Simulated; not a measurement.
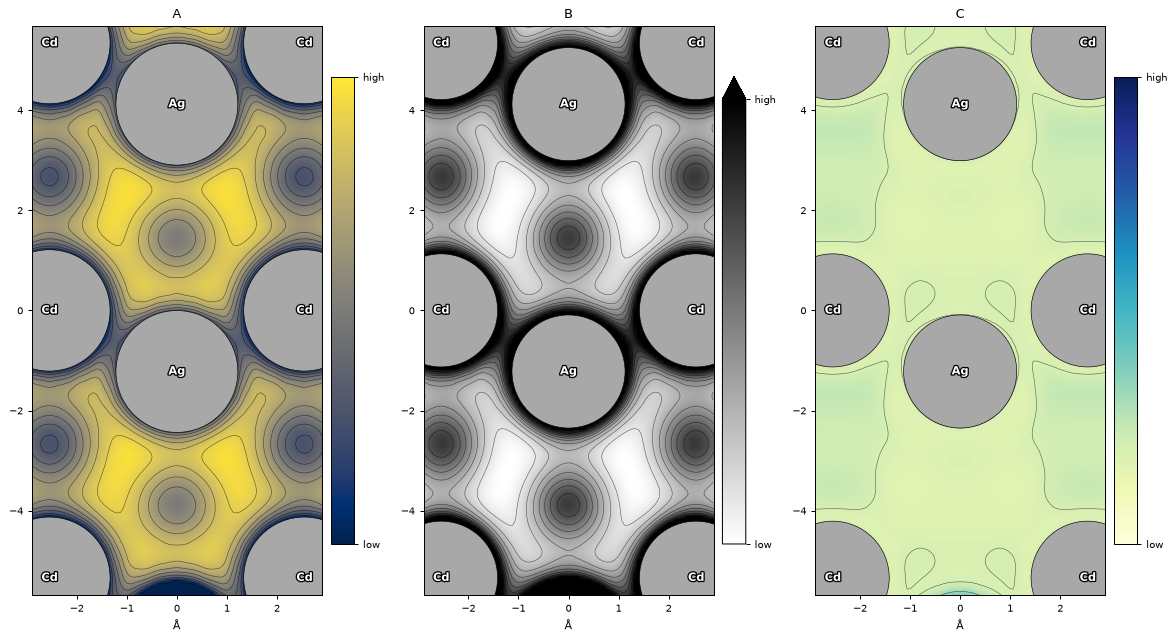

CdAg: 3 fields on the (010) plane of the conventional cell, with unlabelled colour scales. Grey discs cover the atomic cores.

Space group Amm2; a structure from a database of computed crystals, not necessarily the ambient phase; changed on purpose from its base cell (functional LDA, strained and moved within the space group); computed pressure about −7 GPa in this cell; computed without spin polarisation.

All numbers below come from DFT LDA, scalar-relativistic, plane waves, PAW.

```
Cd Ag
1.0
     5.09257    0.00000    0.00000
     0.00000    2.86554    0.00000
     0.00000    0.00000    5.34011
Cd Ag
2 2
Direct
  0.50000 0.50000 0.11427
  0.50000 0.00000 0.61427
  0.00000 0.00000 0.38573
  0.00000 0.50000 0.88573
```

### Which field does each panel show? The fields are: electron localisation function, electrostatic potential energy of an electron and valence pseudo-density.

Panel A: electrostatic potential energy of an electron (low next to the atoms, rising into the space between them). Panel B: valence pseudo-density. Panel C: electron localisation function. From the grid: Cd–Ag (2.82 Å): ρ at the midpoint is about 0.24 e/Å³; the ELF is about 0.20 at the midpoint (no localised pair shows between them).

Run time: the LDA single point behind this (2 atoms in its input) took 83 s (wall time) on one thread (processor not recorded). The command was `dft run input.yaml --threads 1 --pin off --max-ram 1331MiB --backend cpu --events-out ev --progress --plain --runs-dir out`. The program was a development build.
